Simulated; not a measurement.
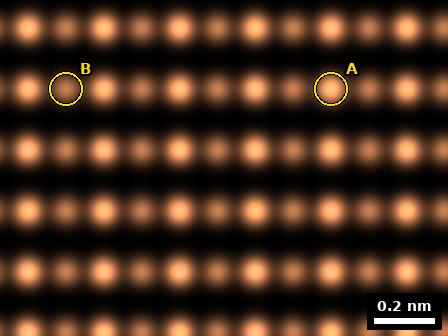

HAADF-like image of AlNi3 (P6_3/mmc, No. 194) along [210]. Simulation: incoherent imaging, intensity Z^1.7 per atom, probe width 0.81 Å, thin sample. Atomic positions: the end point of a relaxation with DFT PBE, scalar-relativistic, plane waves, PAW.

```cif
data_structure
_symmetry_space_group_name_H-M 'P 1'
_symmetry_Int_Tables_number 1
_cell_length_a 5.0717
_cell_length_b 5.0717
_cell_length_c 4.0802
_cell_angle_alpha 90.000
_cell_angle_beta 90.000
_cell_angle_gamma 120.000
_cell_volume 90.89
loop_
_atom_site_label
_atom_site_type_symbol
_atom_site_fract_x
_atom_site_fract_y
_atom_site_fract_z
_atom_site_occupancy
Al1 Al 0.66667 0.33333 0.25000 1
Al2 Al 0.33333 0.66667 0.75000 1
Ni1 Ni 0.32931 0.16465 0.75000 1
Ni2 Ni 0.83535 0.16465 0.75000 1
Ni3 Ni 0.83535 0.67069 0.75000 1
Ni4 Ni 0.67069 0.83535 0.25000 1
Ni5 Ni 0.16465 0.83535 0.25000 1
Ni6 Ni 0.16465 0.32931 0.25000 1
```

Assign the marked columns.

A: Ni (2 Ni per 8.78 Å along the beam; the brightest kind). B: Ni + Al (1 Al and 1 Ni per 8.78 Å along the beam; about 65 % of the brightest peak). Brightness is counted from the darkest point of the image.

Time and hardware: the PBE cell relaxation behind this (8 atoms in its input) took 9 min on one thread (processor not recorded). Command: `dft run input.yaml --threads 1 --pin off --max-ram 2560MiB --backend cpu --events-out ev --progress --plain --runs-dir out`. The program was a development build.
